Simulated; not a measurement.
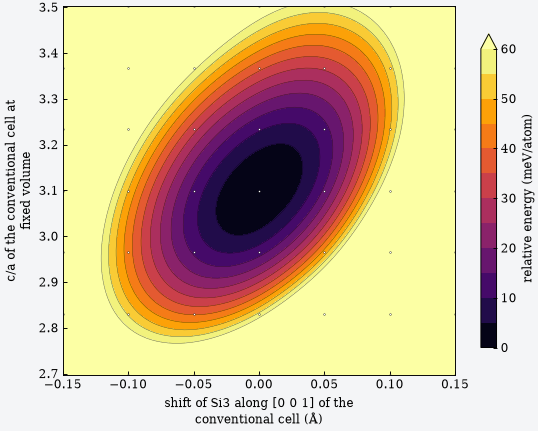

SrSi₂ (I4_1/amd, No. 141; 6 atoms in the cell). The energy is mapped over a free internal coordinate and the cell. Coordinates scanned: (1) shift of Si3 along [0 0 1] of the conventional cell, Cartesian (0 0 1), its symmetry partners moved as symmetry demands (measured in the relaxed cell); (2) c/a of the conventional cell at fixed volume. Nothing is relaxed (all other coordinates fixed). Grid: 7 × 7 points. Points are written as (first, second). Energies: meV/atom, counted from the lowest grid point. Computed with DFT PBE, scalar-relativistic, plane waves, PAW. Settings: cutoff 420 eV, k-mesh 12×12×12, gaussian smearing 0.15 eV, no spin polarisation.

Drawn: filled contours, dots at the grid points, one colour for all values above the top of the scale. Between grid points the surface is interpolated.

> Estimate the position of the minimum and the force constants in these coordinates.

The interpolated minimum is at the first coordinate ≈ 0.000 Å, the second coordinate ≈ 3.099. The curvatures there are about 71 eV/Å² and 7.9 eV, with a cross term of about −11 eV/Å (per cell of 6 atoms). Round the minimum the valley is somewhat tilted: raising the first coordinate shifts the best value of the second coordinate upwards (coupling k₁₂/√(k₁₁k₂₂) about −0.5).

Cost: the run behind this (6 atoms in its input) took 14 min of wall time on 4 threads of Arm Neoverse N1. Launch command: `dft run input.yaml --threads 4 --pin off --max-ram 8192MiB --backend cpu --events-out ev --progress --plain --runs-dir out`. The host was shared, and the program was a development build.
